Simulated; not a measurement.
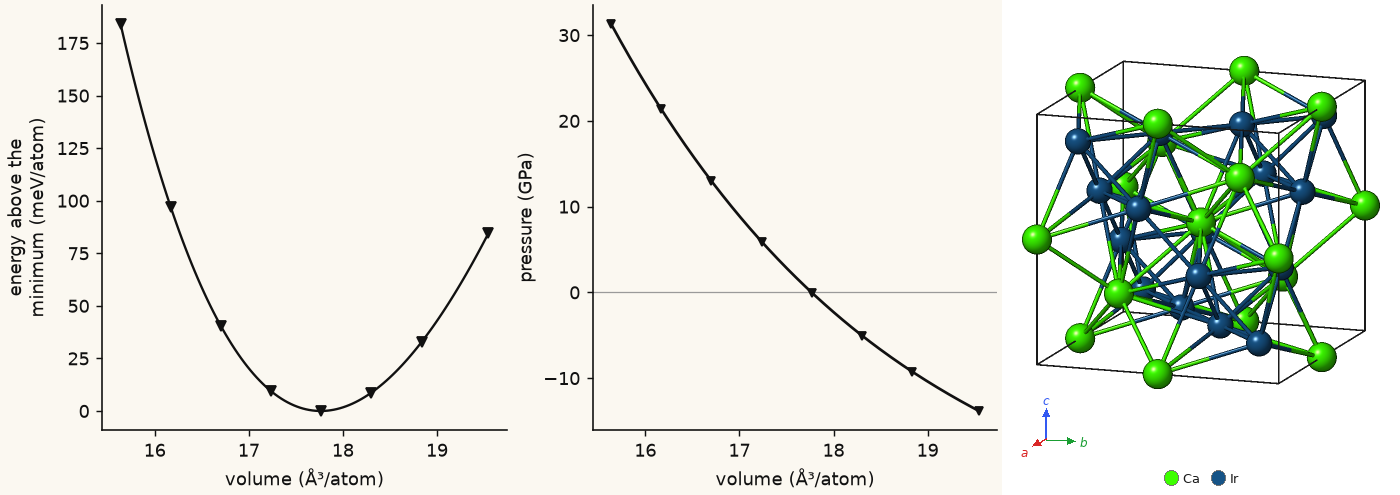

The figure shows the energy above the minimum and pressure against volume for CaIr₂, space group Fd-3m (No. 227). The conventional cell is drawn beside the plot.

Cell as given: a = 5.322 Å, b = 5.322 Å, c = 5.322 Å, α = 60.00°, β = 60.00°, γ = 60.00°; 6 atoms.

How it was computed, with an electronic-structure code: third-order Birch-Murnaghan fit to density functional energies at scaled volumes of the given relaxed cell, shape and atoms relaxed at each volume (as far as symmetry leaves them free); energies count from the fitted minimum; plane waves with PAW datasets, Γ-centred k mesh. Level: r2SCAN, no spin polarisation.

- wave cutoff: 500 eV
- k mesh: 8×8×8
- occupations: Gaussian
- smearing width: 0.1 eV

> What equilibrium volume and bulk modulus follow from the curve?

A third-order Birch–Murnaghan fit gives V0 = 17.76 Å³/atom, B0 = 182 GPa and B′ = 4.7.

> Read off the course of the pressure.

It falls from 31.29 GPa at volume 15.637 Å³/atom to −13.83 GPa at 19.546 Å³/atom, and changes sign near 17.77 Å³/atom.

The computed values:

| volume (Å³/atom) | energy above the minimum (meV/atom) | pressure (GPa) |
| --- | --- | --- |
| 15.637 | 184.0 | 31.29 |
| 16.170 | 97.0 | 21.35 |
| 16.703 | 40.4 | 12.98 |
| 17.236 | 9.4 | 5.92 |
| 17.769 | 0.0 | −0.02 |
| 18.302 | 8.7 | −5.03 |
| 18.836 | 32.8 | −9.24 |
| 19.546 | 84.5 | −13.83 |

Wall times with 6 atoms in the input, where recorded: r2SCAN single point (7 runs), 10 to 27 s each; r2SCAN cell relaxation, 41 s. They ran on 2 threads of Arm Neoverse V1 or Intel Xeon at 2.5 GHz (Skylake/Cascade Lake). Launch command: `dft run input.yaml --threads 2 --pin off --max-ram 5120MiB --backend cpu --events-out ev --progress --plain --runs-dir out`. Each time covers all that its run computed. The hosts were shared, and the program was a development build.
